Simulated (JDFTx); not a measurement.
Fe: geometry relaxation (part 1 of 2)

- system: Fe (Im-3m, 1 atom in the cell)
- method: Kohn-Sham DFT of a periodic cell, PBE, PseudoDojo-SR-PBE-0.5-stringent, spin-polarised (JDFTx 1.7.0 (patched build))

The structure derives from an entry of the Crystallography Open Database.

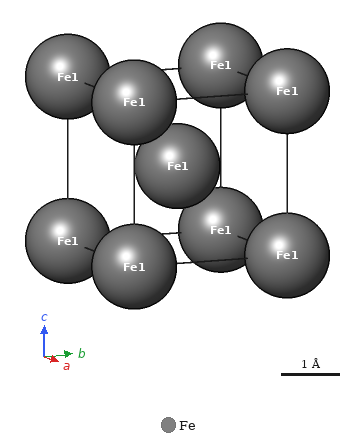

Figure 1. The structure as given in the input (spheres-only view of the cell 2 times as large as that of the calculation, set on its symmetry axes, seen slightly off an axis; atoms are numbered from 1 in the order of the input). An atom can appear more than once, as a periodic image.

### The input
```
lattice \
   -1.4430000000     1.4430000000     1.4430000000 \
    1.4430000000    -1.4430000000     1.4430000000 \
    1.4430000000     1.4430000000    -1.4430000000
latt-scale 1.889726124626 1.889726124626 1.889726124626
coords-type Lattice
ion Fe     0.0000000000     0.0000000000     0.0000000000 1

ion-species pseudo/Fe.upf
elec-cutoff 59
elec-ex-corr gga-PBE
kpoint-folding 8 8 8
elec-smearing Fermi 0.0018374661
elec-n-bands 15
spintype z-spin
initial-magnetic-moments Fe 3
elec-initial-magnetization 3 no
electronic-SCF nIterations 100 energyDiffThreshold 1e-09
electronic-minimize nIterations 30 energyDiffThreshold 1e-7
forces-output-coords Cartesian
lattice-minimize nIterations 40 energyDiffThreshold 1e-6

dump-name run.$VAR
dump End Ecomponents EigStats BandEigs Kpoints Forces Stress ElecDensity Dtot
```

Machine: 1 thread of Intel Xeon (Granite Rapids), 32 GiB of memory available, shared host.

Run as:
```bash
jdftx -c 1 -i Fe.in -o Fe.out
```

### What the program printed
```
*************** JDFTx 1.7.0 (patched build) ***************

Input parsed successfully to the following command list (including defaults):
[... the input with its defaults ...]

---------- Setting up symmetries ----------

Found 48 point-group symmetries of the bravais lattice
Found 48 space-group symmetries with basis
Applied RMS atom displacement 0 bohrs to make symmetries exact.

---------- Initializing the Grid ----------
R =
[     -2.72687      2.72687      2.72687  ]
[      2.72687     -2.72687      2.72687  ]
[      2.72687      2.72687     -2.72687  ]
unit cell volume = 81.1065
G =
[ 3.32716e-17    1.15209    1.15209  ]
[    1.15209 3.32716e-17    1.15209  ]
[    1.15209    1.15209 3.32716e-17  ]
Minimum fftbox size, Smin = [  36  36  36  ]
Chosen fftbox size, S = [  36  36  36  ]

---------- Exchange Correlation functional ----------
Initalized PBE GGA exchange.
Initalized PBE GGA correlation.

---------- Setting up pseudopotentials ----------
Width of ionic core gaussian charges (only for fluid interactions / plotting) set to 0

Reading pseudopotential file 'pseudo/Fe.upf':
  'Fe' pseudopotential, 'PBE' functional
  Generated using ONCVPSP code by D. R. Hamann
  16 valence electrons, 4 orbitals, 6 projectors, 1001 radial grid points, with lMax = 2
    3S    l: 0   occupation:  2.0   eigenvalue: -3.455091
    3P    l: 1   occupation:  6.0   eigenvalue: -2.206534
    3D    l: 2   occupation:  6.0   eigenvalue: -0.275801
    4S    l: 0   occupation:  2.0   eigenvalue: -0.194482
  Core radius for overlap checks: 1.35 bohrs.

Initialized 1 species with 1 total atoms.

Folded 1 k-points by 8x8x8 to 512 k-points.

---------- Setting up k-points, bands, fillings ----------
Reduced to 29 k-points under symmetry.
Computing the number of bands and number of electrons
Calculating initial fillings.
nElectrons:  16.000000   nBands: 15   nStates: 58

----- Setting up reduced wavefunction bases (one per k-point) -----
average nbasis = 1755.271 , ideal nbasis = 1755.608

---------- Setting up ewald sum ----------
Optimum gaussian width for ewald sums = 1.702602 bohr.
Real space sum over 2197 unit cells with max indices [  6  6  6  ]
Reciprocal space sum over 2197 terms with max indices [  6  6  6  ]

---------- Allocating electronic variables ----------
Initializing wave functions:  linear combination of atomic orbitals
Note: number of bands (15) exceeds available atomic orbitals (10)
Fe (M=3) pseudo-atom majority spin occupations:   s ( 1 0.5 )  p ( 3 )  d ( 5 )
Fe (M=3) pseudo-atom minority spin occupations:   s ( 1 0 )  p ( 3 )  d ( 2.5 )
	FillingsUpdate:  mu: +1.304108560  nElectrons: 16.000000  magneticMoment: [ Abs: 2.00000  Tot: +2.00000 ]
LCAOMinimize: Iter:   0  F: -121.4831513271279562  |grad|_K:  1.342e-02  alpha:  1.000e+00
	FillingsUpdate:  mu: +1.087327069  nElectrons: 16.000000  magneticMoment: [ Abs: 2.22030  Tot: +2.21571 ]
LCAOMinimize: Iter:   1  F: -122.4033046439417518  |grad|_K:  1.456e-02  alpha:  2.562e-01  linmin: -1.597e-01  cgtest:  5.048e-01
	FillingsUpdate:  mu: +0.604665476  nElectrons: 16.000000  magneticMoment: [ Abs: 2.38435  Tot: +2.34284 ]
[... 20 lines of inner loops ...]
LCAOMinimize: Iter:   9  F: -123.0122582038309673  |grad|_K:  3.653e-06  alpha:  8.458e-01  linmin:  2.052e-05  cgtest: -9.829e-05
	FillingsUpdate:  mu: +0.633276522  nElectrons: 16.000000  magneticMoment: [ Abs: 2.54011  Tot: +2.39890 ]
LCAOMinimize: Iter:  10  F: -123.0122582537136537  |grad|_K:  8.371e-07  alpha:  5.728e-01  linmin:  1.302e-06  cgtest:  1.591e-03
LCAOMinimize: Converged (|Delta F|<1.000000e-06 for 2 iters).

--------- Lattice Minimization ---------

-------- Electronic minimization -----------
Will mix electronic density at each iteration.
	FillingsUpdate:  mu: +0.633276522  nElectrons: 16.000000  magneticMoment: [ Abs: 2.54011  Tot: +2.39890 ]
	FillingsUpdate:  mu: +0.632452432  nElectrons: 16.000000  magneticMoment: [ Abs: 2.54011  Tot: +2.39890 ]
SCF: Cycle:  0   F: -123.018999951126688   dF: -6.742e-03   |Residual|: 2.420e-02   |deigs|: 1.453e+00
	FillingsUpdate:  mu: +0.626737584  nElectrons: 16.000000  magneticMoment: [ Abs: 2.54600  Tot: +2.39322 ]
SCF: Cycle:  1   F: -123.019304296495804   dF: -3.043e-04   |Residual|: 1.059e-02   |deigs|: 9.294e-03
	FillingsUpdate:  mu: +0.628829231  nElectrons: 16.000000  magneticMoment: [ Abs: 2.55765  Tot: +2.40013 ]
SCF: Cycle:  2   F: -123.019376821536554   dF: -7.253e-05   |Residual|: 3.502e-03   |deigs|: 2.036e-03
	FillingsUpdate:  mu: +0.628829559  nElectrons: 16.000000  magneticMoment: [ Abs: 2.56718  Tot: +2.40374 ]
SCF: Cycle:  3   F: -123.019377814608987   dF: -9.931e-07   |Residual|: 1.306e-03   |deigs|: 2.782e-04
	FillingsUpdate:  mu: +0.628831418  nElectrons: 16.000000  magneticMoment: [ Abs: 2.56933  Tot: +2.40576 ]
SCF: Cycle:  4   F: -123.019377967203070   dF: -1.526e-07   |Residual|: 3.052e-04   |deigs|: 1.589e-04
	FillingsUpdate:  mu: +0.628823962  nElectrons: 16.000000  magneticMoment: [ Abs: 2.56888  Tot: +2.40551 ]
SCF: Cycle:  5   F: -123.019377995755974   dF: -2.855e-08   |Residual|: 1.186e-04   |deigs|: 1.724e-04
	FillingsUpdate:  mu: +0.628827309  nElectrons: 16.000000  magneticMoment: [ Abs: 2.56843  Tot: +2.40506 ]
SCF: Cycle:  6   F: -123.019378002832326   dF: -7.076e-09   |Residual|: 3.103e-05   |deigs|: 6.832e-04
	FillingsUpdate:  mu: +0.628826304  nElectrons: 16.000000  magneticMoment: [ Abs: 2.56834  Tot: +2.40499 ]
SCF: Cycle:  7   F: -123.019378004294936   dF: -1.463e-09   |Residual|: 1.134e-05   |deigs|: 2.622e-04
	FillingsUpdate:  mu: +0.628826376  nElectrons: 16.000000  magneticMoment: [ Abs: 2.56835  Tot: +2.40500 ]
SCF: Cycle:  8   F: -123.019378004564487   dF: -2.696e-10   |Residual|: 6.525e-06   |deigs|: 1.627e-04
	FillingsUpdate:  mu: +0.628826672  nElectrons: 16.000000  magneticMoment: [ Abs: 2.56837  Tot: +2.40501 ]
SCF: Cycle:  9   F: -123.019378004625381   dF: -6.089e-11   |Residual|: 1.024e-06   |deigs|: 2.055e-04
SCF: Converged (|Delta E|<1.000000e-09 for 2 iters).

Setting wave functions to eigenvectors of Hamiltonian
# Lattice vectors:
R =
[     -2.72687      2.72687      2.72687  ]
[      2.72687     -2.72687      2.72687  ]
[      2.72687      2.72687     -2.72687  ]
unit cell volume = 81.1065

# Strain tensor in Cartesian coordinates:
[            0            0            0  ]
[            0            0            0  ]
[            0            0            0  ]

# Stress tensor in Cartesian coordinates [Eh/a0^3]:
[  0.000229518            0            0  ]
[            0  0.000229518            0  ]
[            0            0  0.000229518  ]

# Ionic positions in lattice coordinates:
ion Fe   0.000000000000000   0.000000000000000   0.000000000000000 1

# Forces in Cartesian coordinates:
force Fe  -0.000000000000000  -0.000000000000000  -0.000000000000000 1

# Energy components:
   Eewald =      -85.4131406962455060
       EH =       32.5746296314915895
     Eloc =     -107.5923751732680955
      Enl =       -8.7774437131368241
      Exc =      -18.2071056436796539
 Exc_core =        3.6176066661047623
       KE =       60.7787107815221006
-------------------------------------
     Etot =     -123.0191181472116284
       TS =        0.0002598574137549
-------------------------------------
        F =     -123.0193780046253806

LatticeMinimize: Iter:   0  F: -123.019378004625381  |grad|_K:  7.449e-03

#--- Lowdin population analysis ---
# oxidation-state Fe +0.231
# magnetic-moments Fe +2.500

-------- Electronic minimization -----------
Will mix electronic density at each iteration.
	FillingsUpdate:  mu: +0.628826672  nElectrons: 16.000000  magneticMoment: [ Abs: 2.56072  Tot: +2.39785 ]
	FillingsUpdate:  mu: +0.631016967  nElectrons: 16.000000  magneticMoment: [ Abs: 2.56831  Tot: +2.40501 ]
SCF: Cycle:  0   F: -123.019431025495294   dF: -3.411e-06   |Residual|: 1.385e-03   |deigs|: 1.061e-04
	FillingsUpdate:  mu: +0.631288758  nElectrons: 16.000000  magneticMoment: [ Abs: 2.56412  Tot: +2.40102 ]
SCF: Cycle:  1   F: -123.019431653280520   dF: -6.278e-07   |Residual|: 7.726e-04   |deigs|: 2.294e-04
	FillingsUpdate:  mu: +0.631185613  nElectrons: 16.000000  magneticMoment: [ Abs: 2.56182  Tot: +2.39931 ]
SCF: Cycle:  2   F: -123.019431825554875   dF: -1.723e-07   |Residual|: 2.386e-04   |deigs|: 1.139e-04
	FillingsUpdate:  mu: +0.631210838  nElectrons: 16.000000  magneticMoment: [ Abs: 2.55996  Tot: +2.39800 ]
SCF: Cycle:  3   F: -123.019431846491159   dF: -2.094e-08   |Residual|: 5.019e-05   |deigs|: 2.890e-05
	FillingsUpdate:  mu: +0.631212006  nElectrons: 16.000000  magneticMoment: [ Abs: 2.55976  Tot: +2.39781 ]
SCF: Cycle:  4   F: -123.019431847084874   dF: -5.937e-10   |Residual|: 1.540e-05   |deigs|: 1.040e-05
	FillingsUpdate:  mu: +0.631213010  nElectrons: 16.000000  magneticMoment: [ Abs: 2.55973  Tot: +2.39778 ]
SCF: Cycle:  5   F: -123.019431847181352   dF: -9.648e-11   |Residual|: 5.620e-06   |deigs|: 1.503e-05
SCF: Converged (|Delta E|<1.000000e-09 for 2 iters).

Setting wave functions to eigenvectors of Hamiltonian
LatticeMinimize: 	Wolfe criterion not satisfied: alpha: 1  (E-E0)/|gdotd0|: -0.970428  gdotd/gdotd0: 0.939145 (taking cubic step)

-------- Electronic minimization -----------
Will mix electronic density at each iteration.
	FillingsUpdate:  mu: +0.631213010  nElectrons: 16.000000  magneticMoment: [ Abs: 2.54450  Tot: +2.38352 ]
	FillingsUpdate:  mu: +0.635630737  nElectrons: 16.000000  magneticMoment: [ Abs: 2.55960  Tot: +2.39779 ]
SCF: Cycle:  0   F: -123.019526101976354   dF: -1.371e-05   |Residual|: 2.736e-03   |deigs|: 3.987e-05
	FillingsUpdate:  mu: +0.636200036  nElectrons: 16.000000  magneticMoment: [ Abs: 2.55146  Tot: +2.39008 ]
SCF: Cycle:  1   F: -123.019528457019746   dF: -2.355e-06   |Residual|: 1.521e-03   |deigs|: 4.689e-04
	FillingsUpdate:  mu: +0.635992343  nElectrons: 16.000000  magneticMoment: [ Abs: 2.54742  Tot: +2.38718 ]
SCF: Cycle:  2   F: -123.019529187552109   dF: -7.305e-07   |Residual|: 4.188e-04   |deigs|: 2.257e-04
	FillingsUpdate:  mu: +0.636042270  nElectrons: 16.000000  magneticMoment: [ Abs: 2.54422  Tot: +2.38505 ]
SCF: Cycle:  3   F: -123.019529250517039   dF: -6.296e-08   |Residual|: 8.614e-05   |deigs|: 4.568e-05
	FillingsUpdate:  mu: +0.636046903  nElectrons: 16.000000  magneticMoment: [ Abs: 2.54390  Tot: +2.38476 ]
SCF: Cycle:  4   F: -123.019529252197998   dF: -1.681e-09   |Residual|: 2.742e-05   |deigs|: 8.911e-06
	FillingsUpdate:  mu: +0.636049094  nElectrons: 16.000000  magneticMoment: [ Abs: 2.54387  Tot: +2.38473 ]
SCF: Cycle:  5   F: -123.019529252475152   dF: -2.772e-10   |Residual|: 1.146e-05   |deigs|: 2.639e-05
	FillingsUpdate:  mu: +0.636048831  nElectrons: 16.000000  magneticMoment: [ Abs: 2.54387  Tot: +2.38473 ]
SCF: Cycle:  6   F: -123.019529252535179   dF: -6.003e-11   |Residual|: 2.939e-06   |deigs|: 2.353e-05
SCF: Converged (|Delta E|<1.000000e-09 for 2 iters).

Setting wave functions to eigenvectors of Hamiltonian
# Lattice vectors:
R =
[     -2.71875      2.71875      2.71875  ]
[      2.71875     -2.71875      2.71875  ]
[      2.71875      2.71875     -2.71875  ]
unit cell volume = 80.3839

# Strain tensor in Cartesian coordinates:
[  -0.00297853            0            0  ]
[            0  -0.00297853            0  ]
[            0            0  -0.00297853  ]

# Stress tensor in Cartesian coordinates [Eh/a0^3]:
[  0.000188129            0            0  ]
[            0  0.000188129            0  ]
[            0            0  0.000188129  ]

# Ionic positions in lattice coordinates:
ion Fe   0.000000000000000   0.000000000000000   0.000000000000000 1

# Forces in Cartesian coordinates:
force Fe   0.000000000000000  -0.000000000000000   0.000000000000000 1

# Energy components:
   Eewald =      -85.6683064894057509
       EH =       32.4243406965386640
     Eloc =     -107.1893129192937835
      Enl =       -8.7723287550230253
      Exc =      -18.2088631849786644
 Exc_core =        3.6176065500538868
       KE =       60.7775920600024691
-------------------------------------
     Etot =     -123.0192720421061949
       TS =        0.0002572104289831
-------------------------------------
        F =     -123.0195292525351789

LatticeMinimize: Iter:   1  F: -123.019529252535179  |grad|_K:  6.051e-03  alpha:  3.000e+00  linmin: -1.000e+00

#--- Lowdin population analysis ---
# oxidation-state Fe +0.229
# magnetic-moments Fe +2.478
```
